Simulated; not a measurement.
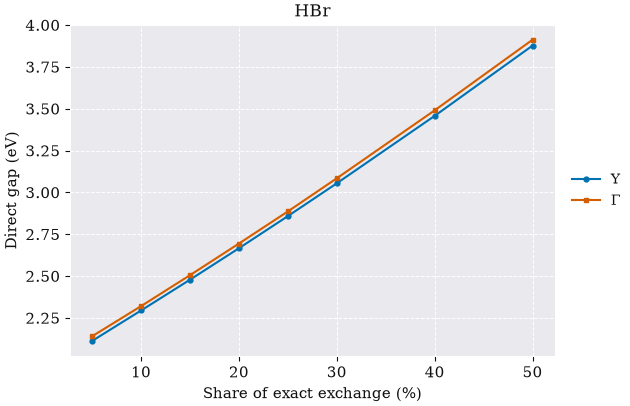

Direct gap at each named k point. In reduced coordinates of the cell that was run, Y is (0, 0.5, 0).

System: HBr, space group P1, close to Fmm2, 2 atoms in the cell; a = 3.35 Å, b = 4.37 Å, c = 4.57 Å, α = 81.92°, β = 68.49°, γ = 67.45°. The share of short-range exact exchange is varied in a hybrid of HSE form (ω = 0.2 Å⁻¹). Method: built-in PAW, no spin polarisation, no spin-orbit coupling, 5×4×3 k mesh, 420 eV cutoff, Fermi-Dirac smearing of 0.05 eV.

How does each gap move from 5 % to 50 %?

Answer. Y rises by 1.77 eV and Γ rises by 1.77 eV.

How fast do these gaps move with the share?

Answer. Straight lines have slopes of +0.39 at Y and +0.39 at Γ (eV for each 10 % of exact exchange).

The values:
| exact exchange | Y (eV) | Γ (eV) |
| --- | --- | --- |
| 5 % | 2.11 | 2.14 |
| 10 % | 2.29 | 2.32 |
| 15 % | 2.48 | 2.50 |
| 20 % | 2.67 | 2.69 |
| 25 % | 2.86 | 2.89 |
| 30 % | 3.05 | 3.08 |
| 40 % | 3.46 | 3.49 |
| 50 % | 3.88 | 3.91 |

The smallest gap over all k points computed is 1.74, 1.98, 2.23, 2.47, 2.72, 2.93, 3.33 and 3.75 eV in turn; it lies up to 0.37 eV under the lowest value plotted. The k mesh is coarse, so the values aren't converged, least of all with exact exchange. Forces of over 1 eV/Å show positions far from the minimum, so gaps and moduli don't describe the material at rest. Spin-orbit coupling is left out, which matters for Br. The PAW data sets were made with another functional. The cell comes from a database of computed structures, and whether it is the stable form of this composition wasn't checked. Shares of exact exchange of 40 % or more usually overstate gaps. A mesh with an odd division misses points of the zone boundary, where a smaller gap can lie.

Timing: 8 timed runs behind this (inputs of 2 atoms) took 14 to 39 s of wall time each (median 29 s), on 2 threads of Intel Xeon 6975P-C (Granite Rapids) or Intel Xeon at 2.7 GHz. Launch command: `dft run input.yaml --threads 2 --pin off --max-ram 5632MiB --backend cpu --events-out ev --progress --plain --runs-dir out`. The hosts were shared, so the times are rough. The program was a development build.
